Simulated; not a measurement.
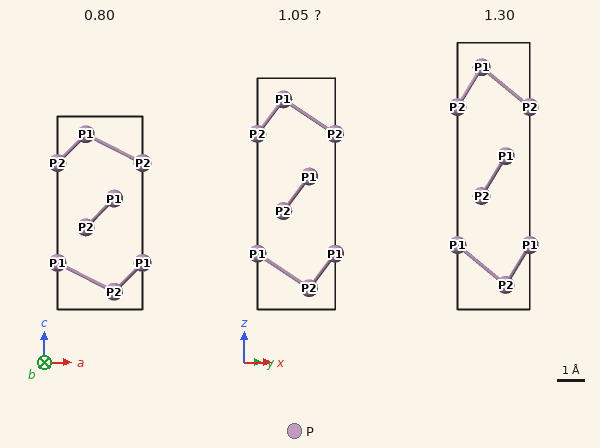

A scan of solid P (R-3m): the ratio of the cell's length along z to its lengths across, counted as 1 for the reference, is changed at fixed volume (a c/a path), with the atoms kept at their fractional coordinates. x, y and z are the Cartesian axes of the input. Style: ball-and-stick. Shown: the conventional cell (3 times the calculation's cell), along the b axis. Lengths and directions refer to the drawn axes.

Computed with DFT PBEsol+D3(BJ), scalar-relativistic, plane waves, PAW. (plane-wave cutoff 420 eV; k-point mesh 24 × 24 × 24; occupations gaussian; smearing width 0.15 eV; no spin polarisation). Energies (free energies at the smearing named) are counted from the relaxed crystal.

| axial ratio over its reference value | energy change (meV/atom) |
| --- | --- |
| 0.80 | 146.9 |
| 0.85 | 90.4 |
| 0.92 | 28.4 |
| 0.96 | 6.7 |
| 1.00 | 0.0 |
| 1.05 | ? |
| 1.10 | 37.1 |
| 1.20 | 118.3 |
| 1.30 | 230.8 |

One row is withheld. What is its energy?

A straight line between the two neighbours gives 18.6 meV/atom. A cubic through the four nearest rows (0.96, 1.00, 1.10, 1.20) gives, with Lagrange weights, (−0.2790)(6.7) + (0.8437)(0.0) + (0.4821)(37.1) + (−0.0469)(118.3) = 10.5 meV/atom. The calculation gives 10.8 meV/atom, so the cubic is 0.3 meV/atom too low and the straight line 7.8 meV/atom too high, as the curve bends upwards here.

The whole profile:

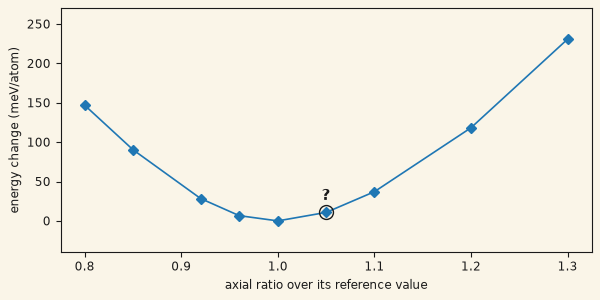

Timing: 9 of the runs behind this (PBEsol+D3(BJ) single point; inputs of 2 atoms) took 7 to 11 s of wall time each (median 7.2 s), on one thread of AMD EPYC 9R45 (Zen 5). Launch command: `dft run input.yaml --threads 1 --pin off --max-ram 2560MiB --backend cpu --events-out ev --progress --plain --runs-dir out`. The hosts were shared, so the times are rough. The program was a development build.
